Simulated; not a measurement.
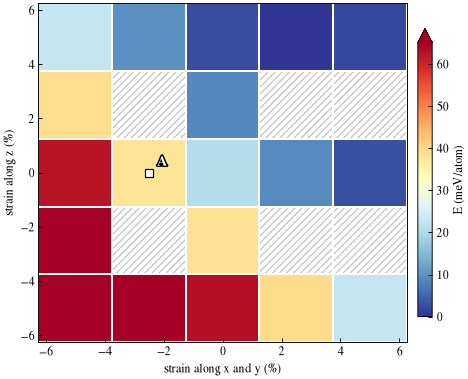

HBr (Cmc2_1, No. 36; 4 atoms in the cell). 
- The cell is strained homogeneously, by one strain along x and y and another along z, with fractional coordinates fixed (x along [1 0 0], z along [0 0 −1] of the conventional cell).
- The first coordinate is: strain along x and y; the second: strain along z.
- Grid: 5 × 5 points. At 6 points there is no value.
- Points are written as (first, second).
- Energies: meV/atom, counted from the lowest grid point.
- The reference cell is the one listed in the database, not relaxed at this level.
- These are results of an electronic-structure code, DFT PBEsol, scalar-relativistic, plane waves, PAW, not measurements. Settings: cutoff 420 eV, k-mesh 6×6×4 in the order of the run's cell vectors, gaussian smearing 0.05 eV, no spin polarisation.

The picture shows one coloured cell a grid point, one colour for all values above the top of the scale, hatched blanks where no value was computed, the point A.

### Is A at rest? If not, where is it pushed?

A, at (−2.5 %, 0.0 %), is not a stationary point. The computed force is 8.3 meV/atom for each 1 % towards larger values of strain along x and y and 8.2 meV/atom for each 1 % towards larger values of strain along z.
